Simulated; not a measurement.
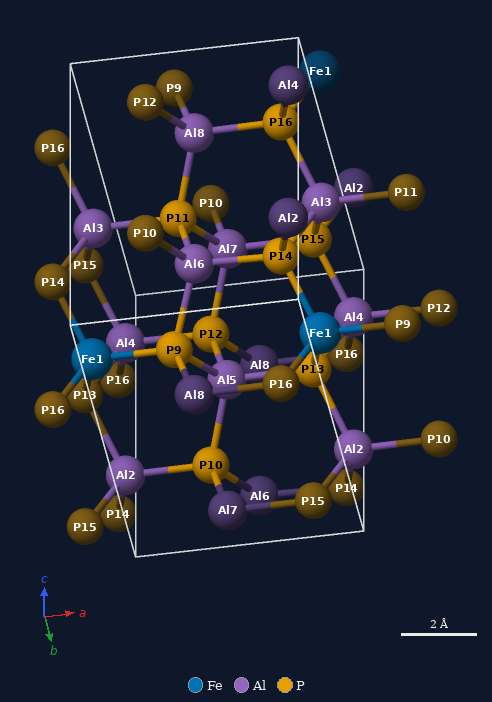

**Figure 1.** The structure as given in the input (ball-and-stick view of the cell of the calculation, seen at an oblique angle; neighbours outside the cell are drawn fainter; atoms are numbered from 1 in the order of the input). Near neighbours in the crystal (not all of them lie inside the picture): Fe has 4 P at 2.30 to 2.33 Å; Al has 4 P at 2.37 to 2.43 Å; P has 3 Al at 2.41 to 2.43 Å and 1 Fe at 2.30 to 2.33 Å; P has 4 Al at 2.37 to 2.39 Å.

# Geometry relaxation, with input and output: Al7FeP8 (charge +1)

System: Al7FeP8 (defect cell, 16 atoms in the cell, total charge +1).
Method: DFT, PBE, plane waves, norm-conserving potentials.

The structure derives from a Materials Project entry. The run did not end well. Figures and captions count atoms from 1; the log counts them from 0 in places.

The program's output
```
the start keeps a symmetry that the run doesn't impose, so 16 atoms are moved at random by 1.00e-2 Å, to let the relaxation leave a saddle point. relax.escape_saddle: false keeps them in place
Engine: dft, aarch64-unknown-linux-gnu
Pseudopotentials: kind: nc
Pseudopotential: Fe, nc, valence charge 16, recommended cutoff 1224.512381 eV (normal), Fe.nc.paw (PseudoDojo's, or run here from an input of PseudoDojo's; its table is named by hamiltonian.pseudopotentials.accuracy)
Pseudopotential: Al, nc, valence charge 3, recommended cutoff 544.227725 eV (normal), Al.nc.paw (PseudoDojo's, or run here from an input of PseudoDojo's; its table is named by hamiltonian.pseudopotentials.accuracy)
Pseudopotential: P, nc, valence charge 5, recommended cutoff 598.650497 eV (normal), P.nc.paw (PseudoDojo's, or run here from an input of PseudoDojo's; its table is named by hamiltonian.pseudopotentials.accuracy)
Functional definition: PBE
  parameter kappa = 0.804
  parameter beta = 0.06672455060314922
  exchange = pbe_x(kappa = kappa, mu = beta*pi^2/3)
  correlation = pbe_c(beta = beta)
Crystal: 16 atoms, lattice volume = 334.069 Å³
Basis set: ecut = 1224.512381 eV, 32497 PW (Γ), exchange–correlation on 150×180×180 points (8 copies of the dense FFT grid, shifted against one another)
Bands: 55, of which v1, the nominal top of the filled ones, is band 38 counted from 1 (37 counted from 0)
Symmetry: 1 space group operations
k-points: 8
Non-local potential: Fe, projectors of the file, l = 0: 2, l = 1: 2, l = 2: 2
Non-local potential: Al, projectors of the file, l = 0: 2, l = 1: 2, l = 2: 2
Non-local potential: P, projectors of the file, l = 0: 2, l = 1: 2, l = 2: 2
Initial density: superposition of atomic densities (chi_scale 0.1, normalization cell)
Starting moments: Σ|m| = 2 μB on 1 of 16 sites
Initial wavefunctions: pseudopotential atomic-orbital guess
Functional: x = pbe(κ = 0.804, μ = 0.2195149727645171), c = pbe(β = 0.06672455060314922)
SCF iter   1: F=—  HF=-5381.333100 eV  |F-HF|=—  |Δ(HF+E_count)|=         —  Δρ=1.03e-1 (↑4.53e-2 ↓1.03e-1)  dr2=1.05e2  dr2_m=3.09e0  M=0.753 μB ∫|m|=0.838 μB  β_m=0.30  ethr=3.10e-3  ⟨swp⟩=9.3  Hψ=4757  notcnv=0  defer=41
preconditioner: auto → Resta (q_TF=auto, 2.132 Å⁻¹)  ε∞=5.2  [insulator: Δε(μ)=0.031 eV  Ē_g=8.219 eV  σ=0.010 eV  W_gap=0.53  n_scr=58 (ndim 8)  ℏωp=16.8 eV  f_vac=0.000  D(μ)=10.27/eV (n_scr^D=70)  ε∞_Penn≈5.2]
spin=Collinear: Resta preconditioning applied to the charge; magnetization (m = ρ↑ − ρ↓) channel mixes plain (no charge-response kernel on spin).
SCF iter   2: F=—  HF=-5386.955662 eV  |F-HF|=—  |Δ(HF+E_count)|=    5.62e0  Δρ=1.26e-1 (↑1.26e-1 ↓9.39e-2)  dr2=2.23e2  dr2_m=1.09e0  M=1.621 μB ∫|m|=1.639 μB  β_m=0.30  ethr=3.10e-3  ⟨swp⟩=5.8  Hψ=2218  notcnv=0  defer=156
preconditioner: auto → Kerker (q_TF=auto, 2.132 Å⁻¹)  [metal: Δε(μ)=0.008 eV  Ē_g=8.398 eV  σ=0.010 eV  W_gap=0.19  n_scr=58 (ndim 8)  ℏωp=16.8 eV  f_vac=0.000  D(μ)=16.34/eV (n_scr^D=150)]
spin=Collinear: Kerker preconditioning applied to the charge; magnetization (m = ρ↑ − ρ↓) channel mixes plain (no charge-response kernel on spin).
SCF iter   3: F=—  HF=-5373.325895 eV  |F-HF|=—  |Δ(HF+E_count)|=    1.36e1  Δρ=2.24e-2 (↑2.24e-2 ↓2.19e-2)  dr2=6.22e0  dr2_m=1.67e-1  M=1.500 μB ∫|m|=1.695 μB  β_m=1.00  ethr=3.10e-3  ⟨swp⟩=4.8  Hψ=2200  notcnv=0  defer=127
SCF iter   4: F=—  HF=-5372.091754 eV  |F-HF|=—  |Δ(HF+E_count)|=    1.23e0  Δρ=9.67e-3 (↑9.67e-3 ↓8.05e-3)  dr2=9.31e-1  dr2_m=6.29e-2  M=1.500 μB ∫|m|=1.946 μB  β_m=1.00  ethr=3.10e-3  ⟨swp⟩=3.0  Hψ=1759  notcnv=0  defer=139
SCF iter   5: F=—  HF=-5372.036206 eV  |F-HF|=—  |Δ(HF+E_count)|=   5.55e-2  Δρ=1.89e-2 (↑1.44e-2 ↓1.89e-2)  dr2=4.60e-1  dr2_m=6.19e-1  M=2.397 μB ∫|m|=2.718 μB  β_m=1.00  ethr=1.23e-3  ⟨swp⟩=3.8  Hψ=1638  notcnv=0  defer=139
SCF iter   6: F=—  HF=-5372.273419 eV  |F-HF|=—  |Δ(HF+E_count)|=   2.37e-1  Δρ=1.66e-2 (↑1.44e-2 ↓1.66e-2)  dr2=2.48e-1  dr2_m=4.62e-1  M=3.268 μB ∫|m|=3.479 μB  β_m=1.00  ethr=6.05e-4  ⟨swp⟩=3.0  Hψ=1174  notcnv=0  defer=139
SCF iter   7: F=—  HF=-5372.445322 eV  |F-HF|=—  |Δ(HF+E_count)|=   1.72e-1  Δρ=1.72e-2 (↑9.21e-3 ↓1.72e-2)  dr2=4.43e-1  dr2_m=3.60e-1  M=4.000 μB ∫|m|=4.149 μB  β_m=1.00  ethr=3.27e-4  ⟨swp⟩=3.3  Hψ=1491  notcnv=0  defer=140
SCF iter   8: F=—  HF=-5372.548860 eV  |F-HF|=—  |Δ(HF+E_count)|=   1.04e-1  Δρ=8.68e-3 (↑4.54e-3 ↓8.68e-3)  dr2=6.39e-1  dr2_m=2.04e-2  M=3.991 μB ∫|m|=4.104 μB  β_m=0.30  ethr=3.27e-4  ⟨swp⟩=3.2  Hψ=1452  notcnv=0  defer=140
SCF iter   9: F=—  HF=-5372.503720 eV  |F-HF|=—  |Δ(HF+E_count)|=   4.51e-2  Δρ=2.22e-3 (↑2.22e-3 ↓1.13e-3)  dr2=4.59e-3  dr2_m=6.52e-3  M=4.000 μB ∫|m|=4.149 μB  β_m=1.00  ethr=3.27e-4  ⟨swp⟩=2.8  Hψ=1319  notcnv=0  defer=140
SCF iter  10: F=—  HF=-5372.508058 eV  |F-HF|=—  |Δ(HF+E_count)|=   4.34e-3  Δρ=1.97e-3 (↑3.81e-4 ↓1.97e-3)  dr2=2.40e-2  dr2_m=3.08e-3  M=4.000 μB ∫|m|=4.170 μB  β_m=1.00  ethr=6.04e-6  ⟨swp⟩=3.4  Hψ=1664  notcnv=0  defer=152
SCF iter  11: F=—  HF=-5372.507853 eV  |F-HF|=—  |Δ(HF+E_count)|=   2.05e-4  Δρ=7.80e-4 (↑6.32e-4 ↓7.80e-4)  dr2=8.23e-3  dr2_m=3.17e-5  M=4.000 μB ∫|m|=4.173 μB  β_m=1.00  ethr=6.04e-6  ⟨swp⟩=2.2  Hψ=1180  notcnv=0  defer=152
SCF iter  12: F=—  HF=-5372.507391 eV  |F-HF|=—  |Δ(HF+E_count)|=   4.62e-4  Δρ=6.26e-4 (↑2.83e-4 ↓6.26e-4)  dr2=1.02e-3  dr2_m=5.38e-4  M=4.000 μB ∫|m|=4.165 μB  β_m=0.30  ethr=6.04e-6  ⟨swp⟩=2.7  Hψ=1169  notcnv=0  defer=152
Mixer restart at iter 12: flushing history
spin-set hold released at iteration 12 (site moments contracting): the magnetisation degrees of freedom join the quasi-Newton model from the next iteration; the mixer history was flushed
SCF iter  13: F=—  HF=-5372.507425 eV  |F-HF|=—  |Δ(HF+E_count)|=   3.46e-5  Δρ=3.40e-4 (↑3.40e-4 ↓1.43e-4)  dr2=2.43e-4  dr2_m=1.06e-4  M=4.000 μB ∫|m|=4.167 μB  β_m=0.32  ethr=1.34e-6  ⟨swp⟩=1.8  Hψ=896  notcnv=0  defer=152
SCF iter  14: F=—  HF=-5372.507452 eV  |F-HF|=—  |Δ(HF+E_count)|=   2.71e-5  Δρ=3.47e-4 (↑1.70e-4 ↓3.47e-4)  dr2=3.13e-4  dr2_m=1.79e-4  M=4.000 μB ∫|m|=4.165 μB  β_m=0.10  ethr=3.20e-7  ⟨swp⟩=2.0  Hψ=905  notcnv=0  defer=152
SCF iter  15: F=—  HF=-5372.507457 eV  |F-HF|=—  |Δ(HF+E_count)|=   4.68e-6  Δρ=1.85e-4 (↑1.85e-4 ↓1.37e-4)  dr2=3.99e-5  dr2_m=6.22e-5  M=4.000 μB ∫|m|=4.166 μB  β_m=0.42  ethr=3.20e-7  ⟨swp⟩=1.5  Hψ=784  notcnv=0  defer=152
SCF iter  16: F=-5372.507491 eV  HF=-5372.507491 eV  |F-HF|=4.99e-8  |Δ(HF+E_count)|=   3.35e-5  Δρ=1.50e-5 (↑1.50e-5 ↓1.03e-5)  dr2=2.35e-6  dr2_m=1.91e-7  M=4.000 μB ∫|m|=4.164 μB  ethr=2.06e-8  ⟨swp⟩=17.3  Hψ=6290  notcnv=0
SCF 1 converged in 16 iterations: F = -5372.507491 eV  dr2 = 2.35e-6
relax step   1: F+E_penalty+E_count = -5372.50749065 eV  Δ(F+E_penalty+E_count) = +0.000e0 eV  max|allowed force component| = 1.762e-1 eV/Å  Δτ_max = 0.0000 Å  (16 SCF iters, dr2 threshold 1.56e-5 eV, accepted)
```

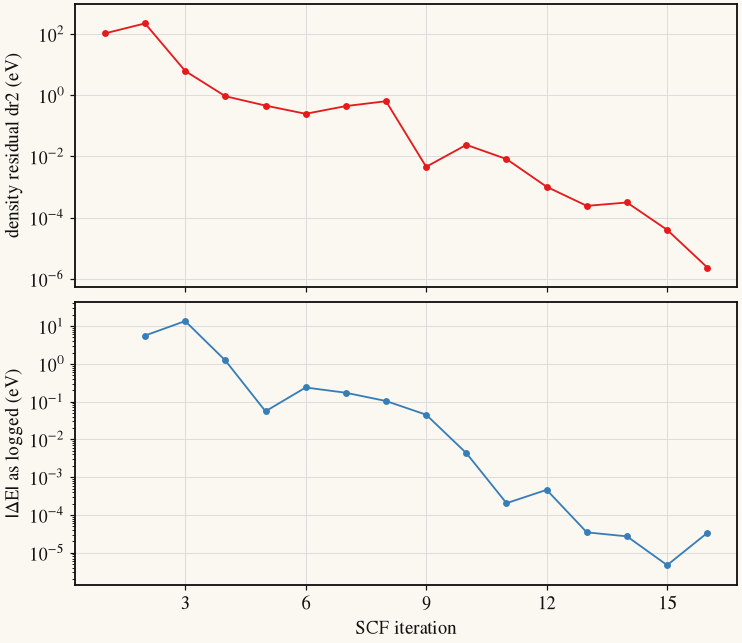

**Figure 2.** Convergence of the self-consistent field: density residual dr2 and size of the energy change against the SCF iteration. The run ended after 16 iterations.

```
Step cancelled. What follows is not a result of the run: it is the report of the last solve that finished, which converged after 16 SCF iterations.
Magnetization: 4.0000 μB (40.0000 up, 36.0000 down)
Absolute magnetization: 4.1643 μB (∫|ρ↑−ρ↓|)
Spin contamination: 0.2070 ħ² per cell (⟨S²⟩ above its minimum at these occupations)
Per-site moments (μB) at R_I (Å): [(3.0782972426650113, 0.9523581938871827), (0.018542862876328087, 0.9828678400255783), (0.018041947210872815, 0.9781773608828617), (0.018062276122257553, 0.9719128848399843), (0.020555806499327898, 0.9733749340001077), (0.02007521529067617, 0.9722674745381431), (0.002219415270173621, 0.975621625011892), (0.02055334796015561, 0.9734948813416959), (0.058681635166084836, 0.9523581938871827), (0.0045157287085822746, 0.9722674745381431), (0.004541719830531872, 0.975621625011892), (0.004538276026081087, 0.9733749340001077), (0.012758711534809022, 0.9588060076516858), (0.012585194294561942, 0.9679076196621582), (0.0008384350507218555, 0.9719128848399843), (0.012743664779429691, 0.961101095006421)]
Free energy (F): -5372.507491 eV
Harris-Foulkes:  -5372.507491 eV  (|F-HF|=4.99e-8)
Internal energy: -5372.507491 eV  (E = F + TS)
E sigma→0 (E₀):  -5372.507491 eV
Fermi energy:    5.204064 eV
--- Per-component energies (eV) ---
  E_band       = -408.219772
  E_kinetic    = 2255.574149
  E_local      = -5707.154064  (includes V_loc(G=0)·N_el)
  E_nonlocal   = 103.700562
  E_hartree    = 2050.549509
  E_xc         = -1124.889336
  E_vxc        = -1161.468272  (∫ρ·V_xc dr)
  E_ewald      = -2950.288310
  E_smearing   = -0.000000  (= −TS)
  E_closure    = 0.000000  (closes the sum)
  E_deformation_potential = 12.027798  (in the stress; not in F)
  Σ components = -5372.507491   (vs F -5372.507491, Δ=0.00e0)
--- Forces (eV/Å), atoms counted from 1 ---
  atom   1  Fe    -0.02607257     0.12420665     0.06738220
  atom   2  Al    -0.07383815    -0.04828255    -0.04785185
  atom   3  Al     0.04735166    -0.11600651    -0.08459834
  atom   4  Al     0.01397790    -0.08507897    -0.05711379
  atom   5  Al    -0.11846659    -0.04156360    -0.03075709
  atom   6  Al     0.08370486    -0.08886593     0.06148402
  atom   7  Al     0.12414910    -0.03280862     0.02604677
  atom   8  Al     0.07669678    -0.08257028     0.07148162
  atom   9  P      0.06441006     0.03247081    -0.00680021
  atom  10  P     -0.16257191     0.02386196    -0.00886773
  atom  11  P     -0.06983169     0.03353104     0.10335266
  atom  12  P      0.00225910     0.15272900     0.03374521
  atom  13  P      0.05339178    -0.07515835     0.00982008
  atom  14  P      0.01234461    -0.03582650    -0.05138275
  atom  15  P      0.03888806     0.17622218     0.01217085
  atom  16  P     -0.06639525     0.06313829    -0.09832290
  max |Σ_I F_I| component: 2.11e-4 eV/Å
--- Band table (eV; the first three rows and the last of 16) ---
  k-point 0 ↑: bands = ["-84.4110", "-50.5544", "-50.5516", "-50.5079", "-6.2821", "-4.8114", "-4.8038", "-4.7443", "-4.6820", "-4.1407", "-4.1320", "-4.1030", "-0.2960", "-0.1804", "-0.1766", "0.1355", "0.5449", "0.5534", "1.0537", "1.3703", "1.3801", "1.5403", "1.5479", "1.5909", "1.8986", "1.9099", "1.9810", "2.9881", "3.1735", "3.1803", "3.3353", "3.3499", "3.6031", "4.2694", "4.3561", "4.3647", "4.6801", "4.6980", "5.4103", "5.7063", "5.7139", "7.3377", "7.3427", "7.3558", "7.7719", "8.3418", "8.7724", "8.7789", "8.8907", "9.1381", "9.1555", "9.5767", "9.5923", "9.6670", "9.9054"]
  k-point 1 ↑: bands = ["-84.4110", "-50.5544", "-50.5516", "-50.5079", "-5.7528", "-5.6940", "-4.8726", "-4.8019", "-4.3700", "-4.3501", "-4.0913", "-4.0517", "0.0501", "0.1493", "0.2189", "0.5246", "0.7188", "0.9789", "1.0866", "1.1237", "1.4090", "1.6538", "1.7229", "1.9308", "2.0070", "2.0257", "2.0820", "2.1721", "2.2573", "2.9647", "3.1186", "3.3510", "3.5126", "3.6051", "3.7254", "3.8363", "4.0333", "4.4936", "4.7423", "5.0379", "5.3986", "7.8850", "8.1305", "8.1471", "8.2003", "9.1966", "9.4419", "9.6805", "9.9089", "10.1194", "10.1524", "10.2236", "10.3744", "10.4321", "10.4656"]
  k-point 2 ↑: bands = ["-84.4110", "-50.5544", "-50.5516", "-50.5079", "-5.7451", "-5.7010", "-4.8667", "-4.8113", "-4.3745", "-4.3452", "-4.0842", "-4.0566", "0.0591", "0.1346", "0.2299", "0.5268", "0.7261", "0.9803", "1.0908", "1.1227", "1.4048", "1.6585", "1.7230", "1.9142", "1.9974", "2.0209", "2.0799", "2.1745", "2.2535", "2.9518", "3.1180", "3.3439", "3.5214", "3.6168", "3.7207", "3.8450", "4.0411", "4.4920", "4.7599", "5.0349", "5.3896", "7.8981", "8.1306", "8.1476", "8.1953", "9.2069", "9.4523", "9.6948", "9.9105", "10.1047", "10.1514", "10.2065", "10.3618", "10.4460", "10.4686"]
  k-point 7 ↓: bands = ["-81.0399", "-47.0404", "-47.0370", "-46.9504", "-5.1345", "-5.1207", "-5.1054", "-5.0561", "-4.4861", "-4.4149", "-4.3956", "-4.3419", "0.2095", "0.2303", "0.2409", "0.6203", "1.1939", "1.2134", "1.3855", "1.9447", "2.3466", "2.3614", "2.3883", "2.5155", "3.0680", "3.1455", "3.2759", "3.2909", "3.3965", "3.5855", "3.7089", "3.7870", "3.8788", "3.9737", "4.0355", "4.1387", "5.3760", "5.4761", "5.5615", "6.1085", "6.1206", "8.2852", "8.3224", "8.3835", "8.4715", "8.5066", "8.8302", "8.9027", "9.1192", "9.9898", "10.0885", "10.2316", "10.3091", "10.3389", "10.4008"]
End of that report.
Error: SIGTERM received: cancelled by the caller after 1 completed ionic steps
```

The run was set up as follows.

The input
```yaml
crystal:
  lattice:
    - [0.0, 0.0, 6.3808424444]
    - [3.887622419, -6.7335595501, 0.0]
    - [3.8876224188, 6.7335595502, 0.0]
  atoms:
    - { symbol: Fe, position: [0.0007119924, 0.3333333333, 0.1666666667], spin: 2.0 }
    - { symbol: Al, position: [0.0044597113, 0.8313371498, 0.1626742996] }
    - { symbol: Al, position: [0.0044597113, 0.3373257004, 0.6686628502] }
    - { symbol: Al, position: [0.0044597113, 0.8313371498, 0.6686628502] }
    - { symbol: Al, position: [0.4967875288, 0.6666281384, 0.3333140692] }
    - { symbol: Al, position: [0.4967875288, 0.1666859308, 0.3333140692] }
    - { symbol: Al, position: [0.5000032623, 0.6666666667, 0.8333333333] }
    - { symbol: Al, position: [0.4967875288, 0.1666859308, 0.8333718616] }
    - { symbol: P, position: [0.3609845159, 0.3333333333, 0.1666666667] }
    - { symbol: P, position: [0.3779087154, 0.8331451204, 0.1662902409] }
    - { symbol: P, position: [0.3779087154, 0.3337097591, 0.6668548796] }
    - { symbol: P, position: [0.3779087154, 0.8331451204, 0.6668548796] }
    - { symbol: P, position: [0.8753830938, 0.6587651821, 0.329382591] }
    - { symbol: P, position: [0.8753830938, 0.170617409, 0.329382591] }
    - { symbol: P, position: [0.8746830816, 0.6666666667, 0.8333333333] }
    - { symbol: P, position: [0.8753830938, 0.170617409, 0.8412348179] }
  host:
    lattice:
      - [3.8876224189, 0.0, 0.0]
      - [-1.9438112095, 3.3667797751, 0.0]
      - [0.0, 0.0, 6.3808424444]
    atoms:
      - { symbol: Al, position: [0.3333333333, 0.6666666667, 4.68392e-05] }
      - { symbol: Al, position: [0.6666666667, 0.3333333333, 0.5000468392] }
      - { symbol: P, position: [0.3333333333, 0.6666666667, 0.3749531608] }
      - { symbol: P, position: [0.6666666667, 0.3333333333, 0.8749531608] }
  symmetry: { detect: false }
total_charge: 1
basis:
  xc_grid: 2
kpoints:
  mp_grid: { grid: [2, 2, 2], shift: [0.0, 0.0, 0.0] }
hamiltonian:
  xc: pbe
  pseudopotentials: { kind: nc, accuracy: standard }
scf:
  occupations: { method: fermi_dirac, width: 0.01 }
output:
  forces: true
  eigenvalues: true
magnetization:
  spin_polarized: true
relax:
  adjacent_minimum: "off"
  f_tol: 0.025
  max_steps: 45
```

Launched with:
```bash
dft run input.yaml --threads 4 --pin off --max-ram 8192MiB --backend cpu --events-out ev --progress --plain --runs-dir out
```

What the run reported

| quantity | value |
| --- | --- |
| outcome | stopped at the time limit |
| hardware | 4 threads of Arm Neoverse N1, 24 GiB of memory available, shared host |
| wall time | 67 s (CPU time 4.4 min) |
| peak memory | 3.1 GiB |

Settings noted for this run: crystal.symmetry set to {"detect": false}; scf.occupations.method set to fermi_dirac (from gaussian); hamiltonian.pseudopotentials set to {"kind": "nc", "accuracy": "standard"}; basis.ecutwfc removed. The run was cut off by its time limit, so the output is incomplete.
